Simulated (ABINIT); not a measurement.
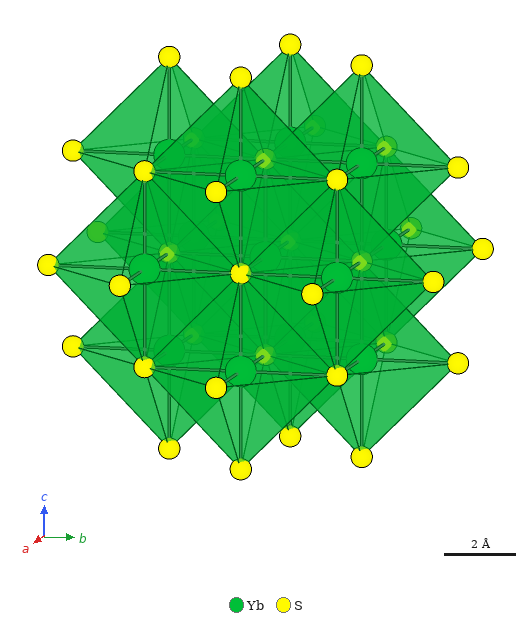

The structure as given in the input (polyhedral view of the cell 4 times as large as that of the calculation, set on its symmetry axes, seen slightly off an axis; polyhedra are completed across the faces of the cell). An atom can appear more than once, as a periodic image.

**Geometry relaxation of YbS (part 1 of 4)**

YbS (Fm-3m, 2 atoms in the cell), computed with Kohn-Sham DFT of a periodic cell, LDA, DFT+U, JTH PAW LDA v2.0, spin-polarised (ABINIT 10.8.3).

The structure derives from an entry of the Crystallography Open Database.

Output:
```
.Version 10.8.3 of ABINIT
 Symmetries : space group Fm -3 m (#225); Bravais cF (face-center cubic)
================================================================================
 Values of the parameters that define the memory need of the present run
     intxc =       0    ionmov =       2      iscf =      17    lmnmax =      32
     lnmax =       8     mgfft =      36  mpssoang =       4    mqgrid =    3001
     natom =       2  nloc_mem =       2    nspden =       2   nspinor =       1
    nsppol =       2      nsym =      48    n1xccc =       1    ntypat =       2
    occopt =       3   xclevel =       1
       mpw =        1669          nfft =       46656          nkpt =          16
 PAW method is used; the additional fine FFT grid is defined by:
   mgfftf=        48    nfftf =    110592
================================================================================
================================================================================

--------------------------------------------------------------------------------
------------- Echo of variables that govern the present computation ------------
--------------------------------------------------------------------------------
 -outvars: echo values of preprocessed input variables --------
            acell      1.0000000000E+00  1.0000000000E+00  1.0000000000E+00 Bohr
              amu      1.73040000E+02  3.20660000E+01
          chkprim           0
      chksymtnons           0
          dilatmx      1.08000000E+00
             ecut      2.00000000E+01 Hartree
           ecutsm      5.00000000E-01 Hartree
           ionmov           2
              ixc           7
         kptrlatt        6    0    0      0    6    0      0    0    6
          kptrlen      4.55149441E+01
            lpawu           3      -1
            natom           2
            nband          23
            ngfft          36      36      36
          ngfftdg          48      48      48
             nkpt          16
           nspden           2
           nsppol           2
            nstep          80
             nsym          48
            ntime          50
           ntypat           2
           occopt           3
          optcell           2
        pawecutdg      4.00000000E+01 Hartree
           prtden           0
        prtebands           0
           prteig           0
            prtwf           0
            rprim      0.0000000000E+00  5.3639876048E+00  5.3639876048E+00
                       5.3639876048E+00  0.0000000000E+00  5.3639876048E+00
                       5.3639876048E+00  5.3639876048E+00  0.0000000000E+00
          spgroup         225
           spinat      0.0000000000E+00  0.0000000000E+00  1.0000000000E+00
                       0.0000000000E+00  0.0000000000E+00  0.0000000000E+00
           tolmxf      2.00000000E-05
           tolsym      1.00000000E-06
           tolvrs      1.00000000E-10
           tsmear      1.83746611E-03 Hartree
            typat      1  2
            upawu      2.57245255E-01  0.00000000E+00 Hartree
          usepawu           1
           useylm           1
           xangst      2.8384999981E+00  2.8384999981E+00  2.8384999981E+00
                       0.0000000000E+00  0.0000000000E+00  0.0000000000E+00
            xcart      5.3639876048E+00  5.3639876048E+00  5.3639876048E+00
                       0.0000000000E+00  0.0000000000E+00  0.0000000000E+00
             xred      5.0000000000E-01  5.0000000000E-01  5.0000000000E-01
                       0.0000000000E+00  0.0000000000E+00  0.0000000000E+00
            znucl       70.00000   16.00000

================================================================================

 chkinp: Checking input parameters for consistency.

================================================================================
== DATASET  1 ==================================================================

--- !DatasetInfo
iteration_state: {dtset: 1, }
dimensions: {natom: 2, nkpt: 16, mband: 23, nsppol: 2, nspinor: 1, nspden: 2, mpw: 1669, }
cutoff_energies: {ecut:  20.0, pawecutdg:  40.0, }
electrons: {nelect:   3.00000000E+01, charge:   0.00000000E+00, occopt:   3.00000000E+00, tsmear:   1.83746611E-03, }
meta: {optdriver: 0, ionmov: 2, optcell: 2, iscf: 17, paral_kgb: 0, }
...

 Exchange-correlation functional for the present dataset will be:
  LDA: Perdew-Wang 92 LSD fit to Ceperley-Alder data - ixc=7
  J.P.Perdew and Y.Wang, PRB 45, 13244 (1992)

 Real(R)+Recip(G) space primitive vectors, cartesian coordinates (Bohr,Bohr^-1):
 R(1)=  0.0000000  5.3639876  5.3639876  G(1)= -0.0932142  0.0932142  0.0932142
 R(2)=  5.3639876  0.0000000  5.3639876  G(2)=  0.0932142 -0.0932142  0.0932142
 R(3)=  5.3639876  5.3639876  0.0000000  G(3)=  0.0932142  0.0932142 -0.0932142
 Unit cell volume ucvol=  3.0866920E+02 bohr^3
 Angles (23,13,12)=  6.00000000E+01  6.00000000E+01  6.00000000E+01 degrees

 Coarse grid specifications (used for wave-functions):

 getcut: wavevector=  0.0000  0.0000  0.0000  ngfft=  36  36  36
         ecut(hartree)=     23.328   => boxcut(ratio)=   2.18271

 Fine grid specifications (used for densities):

 getcut: wavevector=  0.0000  0.0000  0.0000  ngfft=  48  48  48
         ecut(hartree)=     46.656   => boxcut(ratio)=   2.05788

--- Pseudopotential description ------------------------------------------------
- pspini: atom type   1  psp file is ./Yb.LDA_PW-JTH.xml
 Pseudopotential format is: paw10
 basis_size (lnmax)=  8 (lmn_size= 32), orbitals=   0   0   1   1   2   2   3   3
 Spheres core radius: rc_sph= 2.50225171
 Shapefunction is SIN type: shapef(r)=[sin(pi*r/rshp)/(pi*r/rshp)]**2
 Radius for shape functions =  2.30948513
 Compensation charge density is not taken into account in XC energy/potential

- pspini: atom type   2  psp file is ./S.LDA_PW-JTH.xml
 Pseudopotential format is: paw10
 basis_size (lnmax)=  4 (lmn_size=  8), orbitals=   0   0   1   1
 Spheres core radius: rc_sph= 1.90380259
 Shapefunction is SIN type: shapef(r)=[sin(pi*r/rshp)/(pi*r/rshp)]**2
 Radius for shape functions =  1.40128485
 Compensation charge density is not taken into account in XC energy/potential

   2.89557616E+03                                ecore*ucvol(ha*bohr**3)
--------------------------------------------------------------------------------

 ******************************************
 DFT+U Method used: FLL
 ******************************************

================================================================================

=== [ionmov= 2] Broyden-Fletcher-Goldfarb-Shanno method (forces)
================================================================================

--- Iteration: ( 1/50) Internal Cycle: (1/1)
--------------------------------------------------------------------------------

---SELF-CONSISTENT-FIELD CONVERGENCE--------------------------------------------

--- !BeginCycle
iteration_state: {dtset: 1, itime: 1, icycle: 1, }
solver: {iscf: 17, nstep: 80, nline: 4, wfoptalg: 10, }
tolerances: {tolvrs: 1.00E-10, }
...

     iter   Etot(hartree)      deltaE(h)  residm     nres2   difmagsph maxmagsph
 ETOT  1  -257.48785539918    -2.575E+02 1.267E+01 1.027E+03 1.427E+00 1.427E+00
 ETOT  2  -269.49025336119    -1.200E+01 5.264E-01 1.906E+03 1.330E+00 9.639E-02
 ETOT  3  -260.80355285836     8.687E+00 1.967E-01 4.581E+02 9.723E-02 1.764E-03
 ETOT  4  -260.19396058131     6.096E-01 3.141E-02 2.172E+02 9.412E-03 8.572E-03
 ETOT  5  -260.67054238464    -4.766E-01 2.822E-02 2.773E+02 6.827E-04 8.457E-03
 ETOT  6  -259.47611136222     1.194E+00 1.871E-01 1.197E+02 6.453E-04 8.310E-03
 ETOT  7  -259.32324388934     1.529E-01 7.962E-03 7.887E+01 1.520E-03 7.132E-03
 ETOT  8  -258.84048813773     4.828E-01 1.986E+00 7.548E+00 4.094E-03 7.449E-03
 ETOT  9  -258.83535890288     5.129E-03 5.933E-02 3.464E+00 1.736E-03 9.185E-03
 ETOT 10  -258.91254591962    -7.719E-02 9.068E-01 8.517E+01 2.644E-02 3.563E-02
 ETOT 11  -259.10486181937    -1.923E-01 7.490E-02 3.476E+02 5.358E-03 3.027E-02
 ETOT 12  -258.87732682618     2.275E-01 1.689E-01 4.457E+01 5.151E-02 8.178E-02
 ETOT 13  -258.81681844838     6.051E-02 2.954E-01 2.608E-01 7.465E-02 7.132E-03
 ETOT 14  -258.84097472968    -2.416E-02 1.435E-01 1.082E+01 5.839E-02 6.552E-02
 ETOT 15  -258.83958639026     1.388E-03 3.596E-02 9.211E+00 9.830E-03 7.535E-02
 ETOT 16  -258.83291284188     6.674E-03 3.481E-03 5.508E+00 2.696E-03 7.805E-02
 ETOT 17  -258.83008854885     2.824E-03 3.695E-03 3.774E+00 1.475E-02 6.330E-02
 ETOT 18  -258.82341927067     6.669E-03 2.343E-02 1.002E+00 3.875E-02 2.455E-02
 ETOT 19  -258.82350283514    -8.356E-05 4.251E-04 7.608E-01 8.729E-03 3.328E-02
 ETOT 20  -258.82311230787     3.905E-04 2.339E-04 6.051E-01 6.764E-03 2.651E-02
 ETOT 21  -258.82290931838     2.030E-04 3.155E-04 4.651E-01 9.151E-03 1.736E-02
 ETOT 22  -258.82266740558     2.419E-04 1.108E-04 3.472E-01 4.548E-03 1.281E-02
 ETOT 23  -258.82188888161     7.785E-04 6.689E-03 1.319E-02 9.861E-03 2.954E-03
 ETOT 24  -258.82247453850    -5.857E-04 3.086E-03 1.135E-01 1.816E-03 1.137E-03
 ETOT 25  -258.82225504360     2.195E-04 6.022E-04 4.406E-02 3.335E-04 8.286E-04
 ETOT 26  -258.82224123562     1.381E-05 4.629E-05 4.403E-02 2.307E-04 1.059E-03
 ETOT 27  -258.82221271698     2.852E-05 1.125E-04 3.620E-02 9.002E-05 1.149E-03
 ETOT 28  -258.82220378328     8.934E-06 6.529E-05 3.177E-02 4.509E-05 1.104E-03
 ETOT 29  -258.82217598195     2.780E-05 8.532E-05 2.158E-02 1.781E-04 1.172E-03
 ETOT 30  -258.82216884718     7.135E-06 6.868E-04 1.424E-02 6.922E-04 4.795E-04
 ETOT 31  -258.82219395820    -2.511E-05 7.108E-05 1.315E-02 3.187E-04 1.608E-04
 ETOT 32  -258.82215180684     4.215E-05 3.483E-04 8.911E-04 2.572E-04 1.071E-04
 ETOT 33  -258.82215508390    -3.277E-06 9.469E-05 3.575E-04 1.503E-04 1.018E-04
 ETOT 34  -258.82215508241     1.487E-09 4.155E-05 3.486E-04 1.098E-04 9.149E-06
 ETOT 35  -258.82215537192    -2.895E-07 9.616E-05 5.866E-05 4.777E-05 5.578E-05
 ETOT 36  -258.82215596648    -5.946E-07 2.907E-05 7.903E-05 2.367E-05 3.210E-05
 ETOT 37  -258.82215569233     2.742E-07 2.912E-05 1.012E-05 2.119E-05 1.091E-05
 ETOT 38  -258.82215569755    -5.227E-09 1.842E-05 3.122E-06 1.038E-05 2.728E-06
 ETOT 39  -258.82215568049     1.706E-08 3.196E-05 3.404E-07 3.500E-06 7.712E-07
 ETOT 40  -258.82215568300    -2.511E-09 1.163E-05 6.011E-07 2.646E-06 2.464E-06
 ETOT 41  -258.82215568173     1.270E-09 4.375E-05 2.178E-09 2.137E-06 8.769E-07
 ETOT 42  -258.82215568288    -1.150E-09 1.159E-05 2.976E-09 7.721E-07 3.282E-07
 ETOT 43  -258.82215568291    -2.899E-11 3.527E-05 1.432E-09 1.623E-07 1.659E-07
 ETOT 44  -258.82215568290     5.173E-12 1.080E-05 2.312E-10 1.110E-07 5.488E-08
 ETOT 45  -258.82215568291    -1.307E-12 3.438E-05 6.418E-11 6.006E-08 3.269E-08

 At SCF step   45       nres2   =  6.42E-11 < tolvrs=  1.00E-10 =>converged.

 Cartesian components of stress tensor (hartree/bohr^3)
  sigma(1 1)=  1.19969737E-04  sigma(3 2)=  0.00000000E+00
  sigma(2 2)=  1.19969737E-04  sigma(3 1)=  0.00000000E+00
  sigma(3 3)=  1.19969737E-04  sigma(2 1)=  0.00000000E+00

--- !ResultsGS
iteration_state: {dtset: 1, itime: 1, icycle: 1, }
comment   : Summary of ground state results
lattice_vectors:
- [  0.0000000,   5.3639876,   5.3639876, ]
- [  5.3639876,   0.0000000,   5.3639876, ]
- [  5.3639876,   5.3639876,   0.0000000, ]
lattice_lengths: [   7.58582,    7.58582,    7.58582, ]
lattice_angles: [ 60.000,  60.000,  60.000, ] # degrees, (23, 13, 12)
lattice_volume:   3.0866920E+02
convergence: {deltae: -1.307E-12, res2:  6.418E-11, residm:  3.438E-05, diffor: null, }
etotal    :  -2.58822156E+02
entropy   :   0.00000000E+00
fermie    :   1.52292279E-01
cartesian_stress_tensor: # hartree/bohr^3
- [  1.19969737E-04,   0.00000000E+00,   0.00000000E+00, ]
- [  0.00000000E+00,   1.19969737E-04,   0.00000000E+00, ]
- [  0.00000000E+00,   0.00000000E+00,   1.19969737E-04, ]
pressure_GPa:  -3.5296E+00
xred      :
- [  5.0000E-01,   5.0000E-01,   5.0000E-01, Yb]
- [  0.0000E+00,   0.0000E+00,   0.0000E+00,  S]
cartesian_forces: # hartree/bohr
- [ -0.00000000E+00,  -0.00000000E+00,  -0.00000000E+00, ]
- [ -0.00000000E+00,  -0.00000000E+00,  -0.00000000E+00, ]
force_length_stats: {min:   0.00000000E+00, max:   0.00000000E+00, mean:   0.00000000E+00, }
...

 Integrated electronic and magnetization densities in atomic spheres:
 ------------------------------------------------------------------------------------------------------------
 Radius=ratsph(iatom), smearing ratsm=  0.0000. Diff(up-dn)=approximate z local magnetic moment.
    Atom    Radius    up_density   dn_density  Total(up+dn)  Diff(up-dn)
    1 Yb   2.50225    10.978276    10.978276     21.956552    -0.000000
    2  S   1.90380     1.806153     1.806153      3.612306     0.000000
 ------------------------------------------------------------------------------------------------------------
  Sum:                12.784429    12.784429     25.568858     0.000000
 Total magnetization (from the atomic spheres):                0.000000
 Total magnetization (exact up - dn):                         -0.000000

 ---------- DFT+U DATA ---------------------------------------------------

 ====== For Atom     1, occupations for correlated orbitals. lpawu =   3

 Atom   1. Occ. for lpawu and for spin  1 =   6.87938
 Atom   1. Occ. for lpawu and for spin  2 =   6.87938
 => On atom   1,  local Mag. for lpawu is        0.000000

 == Occupation matrix for correlated orbitals:
```

Cost: the LDA+U cell relaxation behind this (2 atoms in its input) took 8.9 min on one thread of Arm Neoverse V1. The command was `abinit run.abi > log 2>&1`. The host was shared with other jobs.
